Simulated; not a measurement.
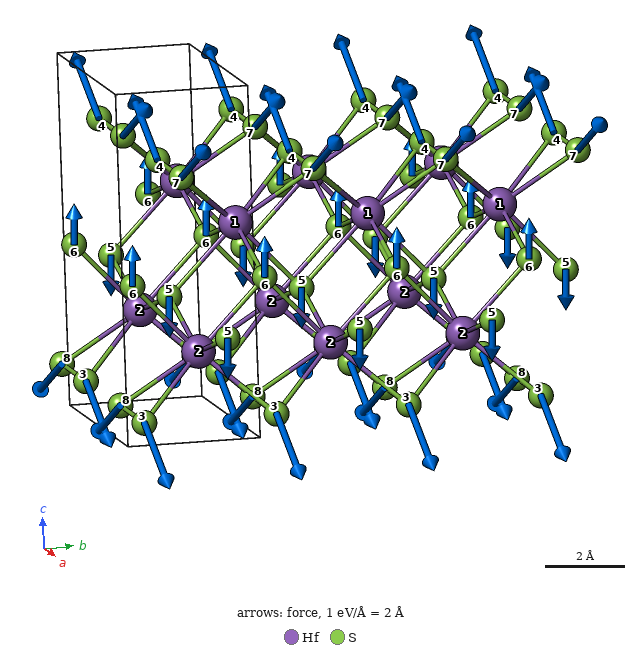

Starting geometry of crystalline HfS3 (set up in P2_1/m) with the computed forces as blue arrows. Style: ball-and-stick. Shown: the cell of the calculation, repeated 2 × 3 × 1 with one cell outlined, slightly off an axis.

Case: relaxed at 4 GPa.

Computed with an electronic-structure code, DFT PBE, scalar-relativistic, plane waves, PAW.

Input
```yaml
crystal:
  lattice:
    - [4.982052365, 0.0, 0.0254704895]
    - [0.0, 3.5100657265, 0.0]
    - [-1.1227523766, 0.0, 8.9186092481]
  atoms:
    - { symbol: Hf, position: [0.2825644612, 0.75, 0.6509539972] }
    - { symbol: Hf, position: [0.7174355388, 0.25, 0.3490460028] }
    - { symbol: S, position: [0.88465111, 0.75, 0.1788822179] }
    - { symbol: S, position: [0.11534889, 0.25, 0.8211177821] }
    - { symbol: S, position: [0.2386385205, 0.25, 0.447702776] }
    - { symbol: S, position: [0.7613614795, 0.75, 0.552297224] }
    - { symbol: S, position: [0.5246320729, 0.25, 0.8204298603] }
    - { symbol: S, position: [0.4753679271, 0.75, 0.1795701397] }
basis:
  ecutwfc: 420
kpoints:
  mp_grid: { grid: [6, 8, 4] }
hamiltonian:
  xc: pbe
scf:
  occupations: { method: gaussian, width: 0.02 }
output:
  forces: true
  stress: true
  eigenvalues: true
relax:
  adjacent_minimum: "off"
  f_tol: 0.008
  max_steps: 50
  cell: { stress_tol: 0.08, p_target: 4.0 }
```

Run as
```bash
dft run input.yaml --threads 2 --pin off --max-ram 5120MiB --backend cpu --events-out ev --progress --plain --runs-dir out
```

Is this structure relaxed? If not, where do the atoms go?

It isn't relaxed: the largest force vector, on S atoms, is 1.26 eV/Å. The final displacements follow the starting forces only in part (cosine between the two patterns 0.57). The largest moves relative to the cell, 0.15 Å, are those of S3 and S4. S3 goes roughly along −c. Largest moves by element: S 0.15 Å, Hf 0.06 Å. Cell: a 4.982 → 5.029 Å (+0.9 %), b 3.510 → 3.570 Å (+1.7 %), c 8.989 → 8.791 Å (−2.2 %), β 96.9° → 97.1°. Volume +0.3 %. Among the contacts that change: Hf1–S4 2.534 → 2.590 Å, Hf1–S5 2.524 → 2.580 Å, S3–S8 2.040 → 2.095 Å, Hf1–S7 2.533 → 2.578 Å. The space group stays P2_1/m (No. 11). The energy falls by 0.252 eV per cell of the calculation in 4 accepted moves (5 points after the start). With the target pressure of 4 GPa, the enthalpy E + pV changes by −0.239 eV per cell of the calculation. Largest force component: 1.1 eV/Å at the start, 0.0073 eV/Å at the end. Pressure: 10.19 GPa at the start and 4.01 GPa at the end. At 1 point the geometry stayed and the basis and grid were re-selected for the new cell (energy shift of 0.1 meV per cell of the calculation at most each time). The run took 2.1 min on 2 threads of Arm Neoverse V1, on a shared host, peak memory 0.71 GiB.
